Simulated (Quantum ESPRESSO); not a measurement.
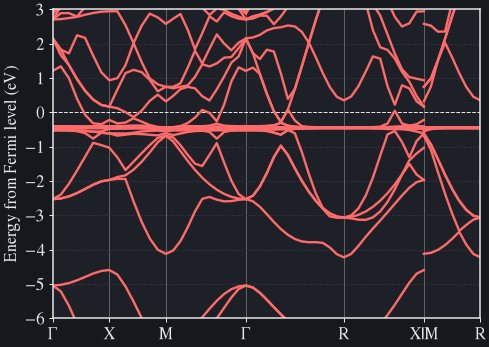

Band structure. Energies are counted from the Fermi level.

> What lattice type does the k path imply?

A simple cubic lattice: the path Γ–X–M–Γ–R–X|M–R runs through the special points of its Brillouin zone.

System: YbSn₃, space group Pm-3m, 4 atoms in the cell.

```cif
data_structure
_symmetry_space_group_name_H-M 'Pm-3m'
_symmetry_Int_Tables_number 221
_cell_length_a 4.8610
_cell_length_b 4.8610
_cell_length_c 4.8610
_cell_angle_alpha 90.000
_cell_angle_beta 90.000
_cell_angle_gamma 90.000
_cell_volume 114.86
loop_
_atom_site_label
_atom_site_type_symbol
_atom_site_symmetry_multiplicity
_atom_site_Wyckoff_symbol
_atom_site_fract_x
_atom_site_fract_y
_atom_site_fract_z
_atom_site_occupancy
Yb1 Yb 1 a 0.00000 0.00000 0.00000 1
Sn1 Sn 3 c 0.50000 0.50000 0.00000 1
```

Level of theory: BEEF-vdW, SSSP 1.3 efficiency PBE, collinear spin, ferromagnetic start that ends with little or no moment, no spin-orbit coupling, 6×6×6 k mesh, 816 eV cutoff, Fermi-Dirac smearing of 0.05 eV; code Quantum ESPRESSO.

> Metal, semiconductor or insulator?

A metal: bands cross the Fermi level along this path.

> Which levels at Γ lie nearest to the Fermi level?

At Γ the nearest levels lie 0.40 eV below and 1.21 eV above the Fermi level.

> Are there flat bands near the Fermi level?

6 bands within 1.5 eV of the Fermi level are narrower than 0.3 eV along the path; they lie between −0.6 and −0.3 eV and signal localised states.

The potentials were made for another functional. Spin-orbit coupling is left out, which matters for Yb and Sn. Semilocal functionals put the filled 4f levels of Yb too high. Bands are joined in order of energy, so crossings between the computed points show as kinks or gaps.

Run time: the BEEF-vdW band structure behind this (4 atoms in its input) needed 22 min of wall time on one thread of AMD EPYC 7B13 (Zen 3). The host was shared, so the time is rough. The version of Quantum ESPRESSO was 7.5.
